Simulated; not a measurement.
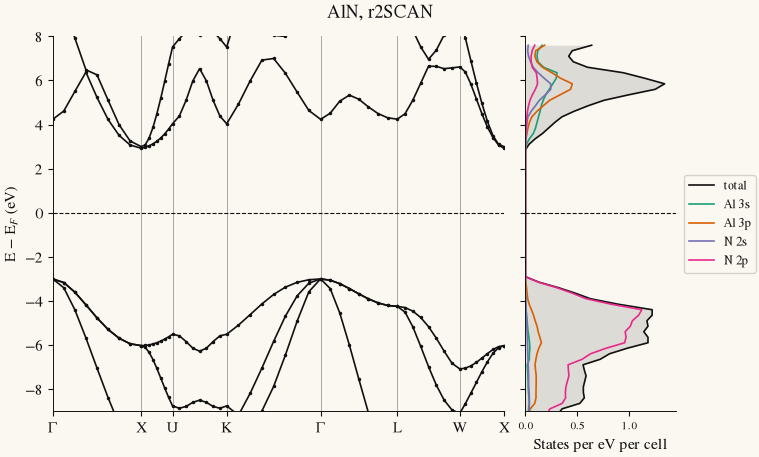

(Drawn from a calculation with the program.)

Band structure and density of states. Energies are counted from the Fermi level. The path runs straight from each named point to the next. The partial curves are projected on Löwdin-orthogonalised atomic shells.

> What lattice type does the k path imply?

A face-centred cubic lattice: the path Γ–X–U–K–Γ–L–W–X runs through the special points of its Brillouin zone.

Input of the run:

```
crystal:
  lattice:
    - [0.0, 1.9878761, 1.9878761]
    - [1.9878761, 0.0, 1.9878761]
    - [1.9878761, 1.9878761, 0.0]
  atoms:
    - { symbol: "N", position: [0.5, 0.5, 0.5] }
    - { symbol: Al, position: [0.0, 0.0, 0.0] }
  symmetry: { tolerance: 0.0003 }
kpoints:
  mp_grid: { grid: [11, 11, 11], shift: [0, 0, 0] }
  band_path:
    path:
      - [0.0, 0.0, 0.0]
      - [0.5, 0.0, 0.5]
      - [0.625, 0.25, 0.625]
      - [0.375, 0.375, 0.75]
      - [0.0, 0.0, 0.0]
      - [0.5, 0.5, 0.5]
      - [0.5, 0.25, 0.75]
      - [0.5, 0.0, 0.5]
    npoints: 8
magnetization:
  spin_polarized: false
scf:
  occupations: { method: fermi_dirac }
  lower_state_search: "off"
  max_iter: 200
hamiltonian:
  pseudopotentials: { kind: paw }
  xc: r2scan
basis:
  ecutwfc: 500
  fft_grid_basis: typed
output:
  forces: true
  stress: true
  eigenvalues: true
  bader: true
  populations: true
  elf: true
  write_potential: true
  volumetric_format: npy
  dos:
    e_range: [-12, 8]
    de: 0.05
    projected: { site_lists: { Al: [Al], "N": ["N"] } }
checkpoint:
  read: saved_state
```

> What does the band structure say about the gap?

An insulator. The gap along this path is 5.93 eV and indirect, from the valence-band top at Γ to the conduction-band bottom at X; the smallest direct gap is 7.24 eV, at Γ.

> How much do the top valence band and the lowest conduction band disperse along the path?

The top valence band spans 4.1 eV and the lowest conduction band 4.1 eV.

> How many bands meet at the valence-band top?

Three bands meet at the valence-band top at Γ: it is triply degenerate (spin aside).

The cell is at 14 GPa in this functional.

The run behind this (2 atoms in its input) needed 17 s (wall time) on one thread (processor not recorded). The program was a development build.
